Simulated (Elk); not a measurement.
Start from this file.

```
Th N
1.0
     3.73090    0.00000    0.00000
     0.00000    3.73090    0.00000
     0.00000    0.00000    4.96290
Th N
2 2
Direct
  0.00000 0.00000 0.50000
  0.50000 0.50000 0.00000
  0.00000 0.00000 0.00000
  0.50000 0.50000 0.50000
```

Q: What would you see if this were drawn?

A: The stoichiometry is ThN. Its lattice is body-centred tetragonal, its space group I4/mmm (No. 139). There are 4 atoms in the cell: 2 Th, 2 N. The polyhedra are ThN6 octahedra; they share corners and edges. Each Th has six N in a distorted octahedral arrangement at 2.48 to 2.64 Å. N is surrounded by six Th in a distorted octahedral arrangement at 2.48 to 2.64 Å. The bonds build a three-dimensional framework.

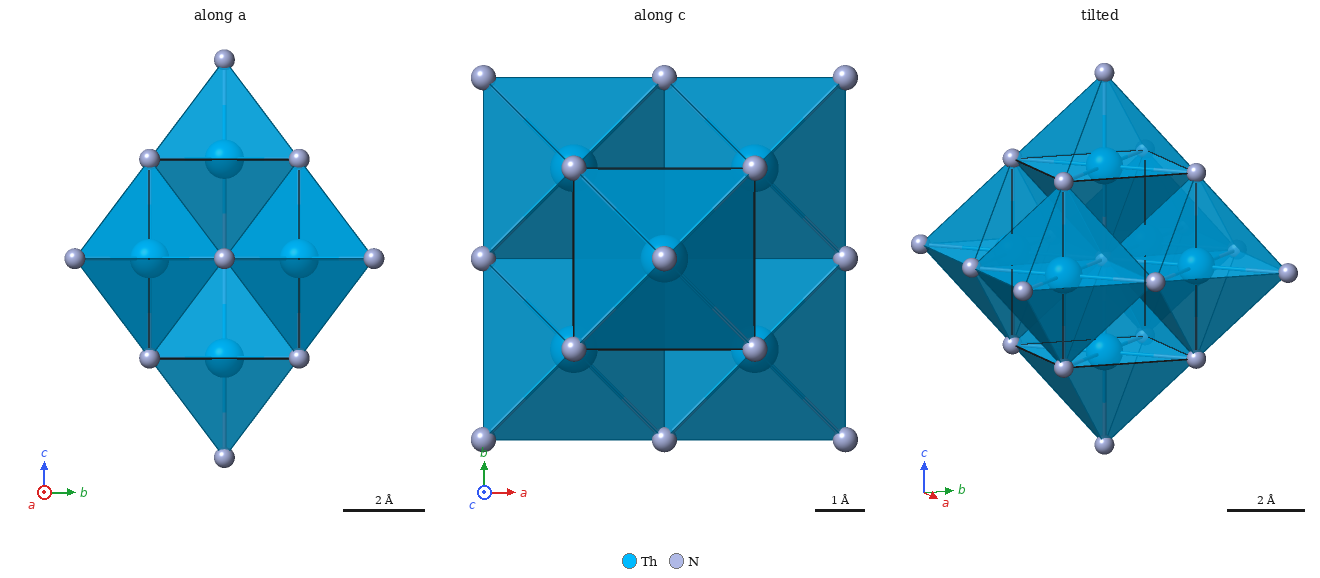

The crystal in a polyhedral representation, seen along the a axis, along the c axis and slightly off an axis. The frame is the conventional unit cell; atoms at its boundary are shown with their periodic copies. Some atoms of the next cells are drawn as well.

It derives from a structure listed in the Materials Project. The cell was then strained or its atoms displaced on purpose. It was run through Elk as a DFT input.

A run of the Elk calculation behind this (2 atoms in its input) took 73 s (wall time) on one thread (processor not recorded).
